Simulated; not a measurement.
Geometry relaxation, with input and output: HfIn15O24 (part 3 of 4)

Continued. System: HfIn15O24 (defect cell, 40 atoms in the cell). Method: DFT PBEsol, scalar-relativistic, plane waves, PAW, spin-polarised; cutoff 420 eV, 2×2×2 k-mesh, Gaussian smearing of 0.02 eV, collinear spins. The structure derives from a Materials Project entry. It belongs to a series of runs on one base structure; here: Hf_In, charge +0, atoms relaxed at the host's cell.

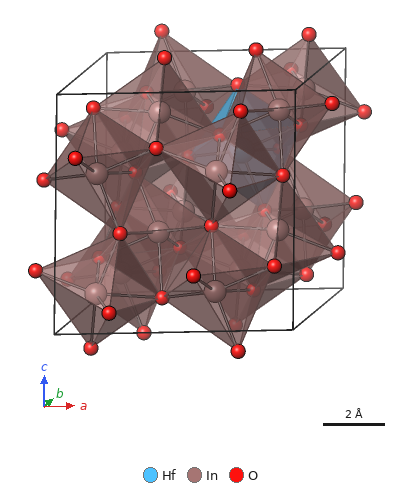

Figure 1. The geometry at step 1 of the log (polyhedral view of the cell of the calculation, seen slightly off an axis; polyhedra are completed across the faces of the cell).

**Output, continued**
```
  k-point 1 ↑: bands = ["-51.0318", "-19.8875", "-19.8875", "-19.8706", "-8.3185", "-8.0384", "-8.0172", "-8.0085", "-7.7909", "-7.7795", "-7.7725", "-7.6134", "-7.5849", "-7.5653", "-7.5580", "-7.5484", "-7.5161", "-7.5058", "-7.4961", "-7.4812", "-7.4502", "-7.4316", "-7.3792", "-7.3594", "-7.3393", "-7.2649", "-7.2072", "-7.1963", "-3.2182", "-3.2052", "-3.1738", "-3.1644", "-3.1461", "-3.1433", "-3.1334", "-3.1179", "-3.1081", "-3.0987", "-3.0930", "-3.0784",
      "-3.0708", "-3.0617", "-3.0546", "-3.0456", "-3.0391", "-3.0282", "-3.0190", "-3.0166", "-3.0022", "-2.9924", "-2.9877", "-2.9835", "-2.9688", "-2.9583", "-2.9489", "-2.9374", "-2.9253", "-2.9151", "-2.8990", "-2.8948", "-2.8928", "-2.8756", "-2.8705", "-2.8632", "-2.8582", "-2.8449", "-2.8365", "-2.8229", "-2.8126", "-2.8016", "-2.7881", "-2.7845", "-2.7702", "-2.7587", "-2.7419", "-2.7299", "-2.7085", "-2.7020", "-2.6903", "-2.6825",
      "-2.6665", "-2.6602", "-2.6509", "-2.6336", "-2.6174", "-2.6013", "-2.5794", "-2.5675", "-2.5462", "-2.5067", "-2.4899", "-2.4555", "-2.4126", "-2.3977", "-2.3649", "-2.2545", "-2.2068", "-2.0912", "-1.9965", "-1.9049", "-1.7915", "-1.7359", "-1.7283", "-0.8933", "-0.8835", "-0.8834", "-0.8716", "-0.8631", "-0.8617", "-0.8489", "3.5768", "3.7816", "3.9171", "4.0552", "4.0962", "4.1364", "4.2828", "4.3817", "4.4264", "4.4643",
      "4.5968", "4.8312", "5.1148", "5.2705", "5.4104", "5.5155", "5.6973", "5.7488", "5.7910", "5.8811", "5.9433", "6.0374", "6.0966", "6.1440", "6.3184", "6.3923", "6.4770", "6.5458", "6.6621", "6.7517", "6.8465", "6.8741", "6.9553", "6.9882", "7.0883", "7.1407", "7.1600", "7.2164", "7.2601", "7.3125", "7.4290", "7.5416", "7.6287", "7.7245", "7.7546", "7.8363", "7.9197", "7.9500", "7.9782", "8.0362",
      "8.0999", "8.1679", "8.2459", "8.3395", "8.3869", "8.4029", "8.4561", "8.4783", "8.5024", "8.5598", "8.5713", "8.6256", "8.6561", "8.6794", "8.7022", "8.7437", "8.7808", "8.8185", "8.8305", "8.8685", "8.8841", "8.9856", "11.7764", "13.3046", "13.4122", "13.5328", "14.0286", "14.2095", "14.4307", "14.5225", "14.6203", "14.7969", "14.8643", "14.8878", "15.0304", "15.0567", "15.2280", "15.4038", "15.5916", "15.7815",
      "16.3472", "16.3954", "16.6540", "16.7213", "16.8271", "16.9405", "17.1151", "17.2851", "17.4844", "17.5858", "17.7910", "18.0479", "18.0961", "18.4495", "18.6052", "18.7065", "18.9383", "19.0026", "19.0610", "19.1629", "19.2056", "19.2620", "19.3275", "19.3860"]
  k-point 0 ↓: bands = ["-51.0318", "-19.8875", "-19.8875", "-19.8707", "-8.3310", "-8.0266", "-8.0009", "-7.9974", "-7.8003", "-7.7884", "-7.7832", "-7.6220", "-7.6145", "-7.5855", "-7.5542", "-7.5477", "-7.5074", "-7.4754", "-7.4705", "-7.4546", "-7.4541", "-7.4214", "-7.3770", "-7.3686", "-7.3628", "-7.2845", "-7.2026", "-7.1940", "-3.2268", "-3.1871", "-3.1818", "-3.1665", "-3.1528", "-3.1391", "-3.1389", "-3.1275", "-3.1102", "-3.1040", "-3.0901", "-3.0737",
      "-3.0623", "-3.0559", "-3.0458", "-3.0427", "-3.0344", "-3.0299", "-3.0146", "-3.0108", "-3.0032", "-2.9918", "-2.9876", "-2.9764", "-2.9707", "-2.9633", "-2.9458", "-2.9429", "-2.9271", "-2.9093", "-2.9081", "-2.8985", "-2.8941", "-2.8859", "-2.8766", "-2.8682", "-2.8494", "-2.8272", "-2.8227", "-2.8149", "-2.7916", "-2.7900", "-2.7880", "-2.7835", "-2.7612", "-2.7561", "-2.7502", "-2.7418", "-2.7248", "-2.7056", "-2.6940", "-2.6785",
      "-2.6682", "-2.6610", "-2.6591", "-2.6365", "-2.6336", "-2.6171", "-2.5809", "-2.5788", "-2.5634", "-2.5582", "-2.4916", "-2.4894", "-2.3997", "-2.3619", "-2.3330", "-2.2444", "-2.1802", "-2.0961", "-1.9642", "-1.9260", "-1.7673", "-1.7533", "-1.7325", "-0.8933", "-0.8836", "-0.8834", "-0.8717", "-0.8638", "-0.8598", "-0.8502", "3.5372", "3.7390", "3.7534", "3.8886", "4.1367", "4.3823", "4.3993", "4.4998", "4.5460", "4.5528",
      "4.7062", "4.8996", "5.0034", "5.0472", "5.2747", "5.2841", "5.5830", "5.7264", "5.7460", "5.9646", "6.0155", "6.0444", "6.1564", "6.1840", "6.2624", "6.3815", "6.5296", "6.5379", "6.6310", "6.7718", "6.8121", "6.9663", "7.0415", "7.0800", "7.0871", "7.2078", "7.3219", "7.3328", "7.3410", "7.3974", "7.4414", "7.4961", "7.5724", "7.6485", "7.6855", "7.7091", "7.7366", "7.7623", "7.8510", "7.9591",
      "8.1164", "8.1235", "8.1819", "8.3444", "8.3777", "8.3905", "8.5288", "8.5391", "8.5443", "8.6030", "8.6222", "8.6380", "8.7072", "8.7134", "8.7715", "8.7747", "8.7789", "8.8566", "8.8678", "8.8824", "8.9224", "8.9266", "11.5884", "13.5361", "13.6416", "13.7557", "13.9872", "14.1414", "14.2742", "14.4994", "14.5037", "14.5240", "14.7066", "14.7324", "14.7709", "15.0390", "15.3884", "15.4262", "15.5962", "15.9536",
      "16.0930", "16.0975", "16.1987", "17.0229", "17.3527", "17.3780", "17.4979", "17.8332", "17.8716", "18.0311", "18.1404", "18.2101", "18.2980", "18.3459", "18.3616", "18.4578", "18.5501", "18.7158", "18.7239", "18.8034", "18.9661", "19.0186", "19.0189", "19.3389"]
  k-point 1 ↓: bands = ["-51.0318", "-19.8875", "-19.8875", "-19.8707", "-8.3185", "-8.0385", "-8.0173", "-8.0085", "-7.7909", "-7.7795", "-7.7726", "-7.6135", "-7.5850", "-7.5654", "-7.5580", "-7.5485", "-7.5162", "-7.5059", "-7.4962", "-7.4813", "-7.4503", "-7.4317", "-7.3792", "-7.3595", "-7.3394", "-7.2650", "-7.2072", "-7.1964", "-3.2182", "-3.2052", "-3.1738", "-3.1645", "-3.1461", "-3.1434", "-3.1335", "-3.1180", "-3.1082", "-3.0988", "-3.0930", "-3.0784",
      "-3.0708", "-3.0617", "-3.0546", "-3.0456", "-3.0391", "-3.0282", "-3.0191", "-3.0166", "-3.0023", "-2.9924", "-2.9877", "-2.9835", "-2.9688", "-2.9584", "-2.9489", "-2.9374", "-2.9253", "-2.9152", "-2.8990", "-2.8949", "-2.8928", "-2.8756", "-2.8706", "-2.8632", "-2.8582", "-2.8449", "-2.8365", "-2.8229", "-2.8126", "-2.8017", "-2.7881", "-2.7846", "-2.7703", "-2.7587", "-2.7419", "-2.7299", "-2.7085", "-2.7020", "-2.6903", "-2.6825",
      "-2.6665", "-2.6602", "-2.6509", "-2.6336", "-2.6174", "-2.6013", "-2.5794", "-2.5676", "-2.5462", "-2.5067", "-2.4899", "-2.4556", "-2.4127", "-2.3977", "-2.3650", "-2.2545", "-2.2068", "-2.0912", "-1.9965", "-1.9049", "-1.7915", "-1.7359", "-1.7284", "-0.8933", "-0.8835", "-0.8835", "-0.8716", "-0.8631", "-0.8617", "-0.8489", "3.5767", "3.7815", "3.9170", "4.0551", "4.0961", "4.1363", "4.2827", "4.3817", "4.4263", "4.4642",
      "4.5967", "4.8312", "5.1147", "5.2704", "5.4103", "5.5154", "5.6972", "5.7487", "5.7909", "5.8811", "5.9433", "6.0374", "6.0965", "6.1439", "6.3183", "6.3922", "6.4770", "6.5457", "6.6621", "6.7516", "6.8465", "6.8741", "6.9553", "6.9881", "7.0882", "7.1407", "7.1599", "7.2163", "7.2600", "7.3125", "7.4289", "7.5416", "7.6287", "7.7244", "7.7545", "7.8363", "7.9196", "7.9499", "7.9781", "8.0362",
      "8.0998", "8.1678", "8.2459", "8.3394", "8.3869", "8.4029", "8.4560", "8.4782", "8.5024", "8.5597", "8.5712", "8.6255", "8.6560", "8.6794", "8.7022", "8.7437", "8.7807", "8.8184", "8.8304", "8.8684", "8.8841", "8.9855", "11.7763", "13.3045", "13.4121", "13.5327", "14.0285", "14.2095", "14.4306", "14.5224", "14.6202", "14.7968", "14.8642", "14.8877", "15.0303", "15.0567", "15.2279", "15.4037", "15.5915", "15.7814",
      "16.3471", "16.3953", "16.6539", "16.7212", "16.8270", "16.9404", "17.1150", "17.2850", "17.4842", "17.5857", "17.7909", "18.0478", "18.0960", "18.4494", "18.6050", "18.7064", "18.9382", "19.0025", "19.0609", "19.1627", "19.2054", "19.2619", "19.3274", "19.3859"]
--- Relaxed structure (6 steps of the walk, 6 accepted, 0 SCFs on fresh bases) ---
  F+E_penalty+E_count = -111947.52811150 eV   max|allowed force component| = 2.837e-2 eV/Å
  atoms:
    - { symbol: Hf, position: [0.6452384659331679, 0.6452384659331679, 0.6452384659331679] }
    - { symbol: In, position: [0.14236536818093173, 0.14315176109615, 0.6403660087994889] }
    - { symbol: In, position: [0.14315176109615002, 0.6403660087994889, 0.1423653681809317] }
    - { symbol: In, position: [0.6403660087994889, 0.14236536818093176, 0.14315176109615] }
    - { symbol: In, position: [0.8625827329592524, 0.8625827329592524, 0.8625827329592523] }
    - { symbol: In, position: [0.3565736155500271, 0.35749208633496693, 0.8566599547463685] }
    - { symbol: In, position: [0.3574920863349668, 0.8566599547463682, 0.3565736155500269] }
    - { symbol: In, position: [0.8566599547463685, 0.3565736155500269, 0.35749208633496676] }
    - { symbol: In, position: [0.35775585729264414, 0.35775585729264414, 0.3577558572926441] }
    - { symbol: In, position: [0.8600107608177159, 0.860149622367359, 0.35590388845337334] }
    - { symbol: In, position: [0.860149622367359, 0.3559038884533735, 0.8600107608177158] }
    - { symbol: In, position: [0.35590388845337345, 0.8600107608177157, 0.8601496223673589] }
    - { symbol: In, position: [0.14317134722324917, 0.14317134722324917, 0.14317134722324917] }
    - { symbol: In, position: [0.6413489002254957, 0.6432691732546894, 0.140186758525622] }
    - { symbol: In, position: [0.6432691732546894, 0.14018675852562218, 0.6413489002254957] }
    - { symbol: In, position: [0.14018675852562218, 0.6413489002254957, 0.6432691732546894] }
    - { symbol: O, position: [0.6023873572643562, 0.24874007419764502, 0.39846665503781215] }
    - { symbol: O, position: [0.10235888014176187, 0.7487097777482629, 0.39950777194202713] }
    - { symbol: O, position: [0.10310540118049749, 0.24796294584823525, 0.8970267580164472] }
    - { symbol: O, position: [0.603694624035466, 0.7493568080797126, 0.8914218745966174] }
    - { symbol: O, position: [0.24874007419764507, 0.3984666550378122, 0.6023873572643563] }
    - { symbol: O, position: [0.7493568080797127, 0.8914218745966175, 0.603694624035466] }
    - { symbol: O, position: [0.7487097777482628, 0.39950777194202713, 0.10235888014176181] }
    - { symbol: O, position: [0.24796294584823544, 0.8970267580164473, 0.10310540118049744] }
    - { symbol: O, position: [0.39846665503781215, 0.6023873572643562, 0.2487400741976449] }
    - { symbol: O, position: [0.8970267580164473, 0.1031054011804976, 0.24796294584823528] }
    - { symbol: O, position: [0.8914218745966174, 0.603694624035466, 0.7493568080797125] }
    - { symbol: O, position: [0.39950777194202725, 0.10235888014176198, 0.7487097777482628] }
    - { symbol: O, position: [0.4110667270382417, 0.7426873084527597, 0.6006179220814833] }
    - { symbol: O, position: [0.8953868714838618, 0.24949196061146478, 0.6036842465204288] }
    - { symbol: O, position: [0.8962959874052254, 0.7470669036404498, 0.10444156912484182] }
    - { symbol: O, position: [0.397647319821638, 0.25163699913023857, 0.10101095484002401] }
    - { symbol: O, position: [0.6006179220814833, 0.41106672703824165, 0.7426873084527594] }
    - { symbol: O, position: [0.10444156912484182, 0.8962959874052253, 0.7470669036404496] }
    - { symbol: O, position: [0.10101095484002404, 0.397647319821638, 0.25163699913023857] }
    - { symbol: O, position: [0.6036842465204291, 0.8953868714838619, 0.24949196061146478] }
    - { symbol: O, position: [0.7426873084527595, 0.6006179220814833, 0.4110667270382416] }
    - { symbol: O, position: [0.25163699913023857, 0.10101095484002393, 0.3976473198216379] }
    - { symbol: O, position: [0.24949196061146472, 0.6036842465204288, 0.8953868714838618] }
    - { symbol: O, position: [0.7470669036404498, 0.10444156912484193, 0.8962959874052252] }
--- Löwdin populations: 40 sites ---
  site symbol       q [e]    m [muB]
     0     Hf     24.5542    -0.0000
     1     In     11.8831    -0.0001
     2     In     11.8831    -0.0001
     3     In     11.8831    -0.0001
     4     In     11.8871    -0.0001
     5     In     11.8866    -0.0001
     6     In     11.8866    -0.0001
     7     In     11.8866    -0.0001
     8     In     11.8859    -0.0001
     9     In     11.8896    -0.0001
    10     In     11.8896    -0.0001
    11     In     11.8896    -0.0001
    12     In     11.8851    -0.0001
    13     In     11.8833    -0.0001
    14     In     11.8833    -0.0001
    15     In     11.8833    -0.0001
    16      O      6.7171    -0.0000
    17      O      6.7159    -0.0000
    18      O      6.7200    -0.0000
    19      O      6.7040    -0.0000
    20      O      6.7171    -0.0000
    21      O      6.7040    -0.0000
    22      O      6.7159    -0.0000
    23      O      6.7200    -0.0000
    24      O      6.7171    -0.0000
    25      O      6.7200    -0.0000
    26      O      6.7040    -0.0000
    27      O      6.7159    -0.0000
    28      O      6.6786    -0.0000
    29      O      6.7186    -0.0000
    30      O      6.7150    -0.0000
    31      O      6.7167    -0.0000
    32      O      6.6786    -0.0000
    33      O      6.7150    -0.0000
    34      O      6.7167    -0.0000
    35      O      6.7186    -0.0000
    36      O      6.6786    -0.0000
    37      O      6.7167    -0.0000
    38      O      6.7186    -0.0000
    39      O      6.7150    -0.0000
  spilling = 0.003018 (of n_electrons = 365.000000)
```

**Trajectory as extended XYZ (Å, eV, eV/Å), 6 frames, from step=1 to step=6**
```
40
Lattice="-5.5124 -3.1826 4.8457 5.5124 -3.1826 4.8457 0.0000 6.3652 4.8457" Properties=species:S:1:pos:R:3:forces:R:3 step=1 energy=-111946.93877
Hf    0.0000    0.0000    9.3409    0.0000   0.0000   0.2180
In    0.0000    3.1826    4.4952    0.0064  -0.0429  -0.0127
In    2.7562   -1.5913    4.4952   -0.0404   0.0159  -0.0127
In   -2.7562   -1.5913    4.4952    0.0339   0.0270  -0.0127
In    0.0000    0.0000   12.4648    0.0000   0.0000   0.9109
In    0.0000    3.1826    7.6191    0.2013   0.6141  -0.2699
In    2.7562   -1.5913    7.6191    0.4312  -0.4814  -0.2699
In   -2.7562   -1.5913    7.6191   -0.6325  -0.1327  -0.2699
In    0.0000    0.0000    5.1962    0.0000   0.0000  -0.2354
In    0.0000   -3.1826   10.0419    0.0769  -0.8594   0.2604
In   -2.7562    1.5913   10.0419   -0.7828   0.3631   0.2604
In    2.7562    1.5913   10.0419    0.7058   0.4964   0.2604
In    0.0000    0.0000    2.0723    0.0000   0.0000  -0.0250
In    0.0000   -3.1826    6.9180    0.0206   0.0103  -0.1212
In   -2.7562    1.5913    6.9180   -0.0014  -0.0230  -0.1212
In    2.7562    1.5913    6.9180   -0.0192   0.0127  -0.1212
O    -1.9408   -0.1789    6.0571   -0.0270   0.0779   0.2081
O     3.5717   -0.1789    6.0571   -0.0102   0.1806   0.0457
O     0.8154    4.5950    6.0571    0.0601  -0.0967  -0.0496
O     0.8154    1.4124   10.9028   -0.5100  -0.9236  -0.9396
O     0.8154    1.7702    6.0571    0.0809  -0.0156   0.2081
O     0.8154   -1.4124   10.9028   -0.5448   0.9035  -0.9396
O    -1.9408   -3.0037    6.0571    0.1615  -0.0814   0.0457
O     3.5717   -3.0037    6.0571   -0.1138  -0.0037  -0.0496
O     1.1253   -1.5913    6.0571   -0.0540  -0.0623   0.2081
O    -4.3871   -1.5913    6.0571    0.0537   0.1004  -0.0496
O    -1.6309    0.0000   10.9028    1.0549   0.0201  -0.9396
O    -1.6309    3.1826    6.0571   -0.1513  -0.0992   0.0457
O     1.9408    0.1789    8.4800   -1.8998  -0.2043   0.7780
O    -3.5717    0.1789    8.4800    0.2501   0.1299  -0.0284
O    -0.8154   -4.5950    8.4800    0.1055   0.0952  -0.1797
O    -0.8154   -1.4124    3.6343   -0.0090  -0.1103   0.0193
O    -1.1253    1.5913    8.4800    1.1268  -1.5432   0.7780
O     4.3871    1.5913    8.4800   -0.1352   0.0437  -0.1797
O     1.6309    0.0000    3.6343    0.1001   0.0474   0.0193
O     1.6309   -3.1826    8.4800   -0.2376   0.1516  -0.0284
O    -0.8154   -1.7702    8.4800    0.7730   1.7474   0.7780
O    -0.8154    1.4124    3.6343   -0.0911   0.0630   0.0193
O     1.9408    3.0037    8.4800   -0.0125  -0.2815  -0.0284
O    -3.5717    3.0037    8.4800    0.0297  -0.1389  -0.1797
```

The PBEsol relaxation behind this (40 atoms in its input) took 97 s of wall time on 8 threads of AMD EPYC 7B13 (Zen 3), with a peak memory of 2.6 GiB. The command was `dft run input.yaml --threads 8 --pin off --max-ram 16384MiB --backend cpu --events-out ev --progress --plain --runs-dir out`. The machine was shared with other jobs. The program was a development build.
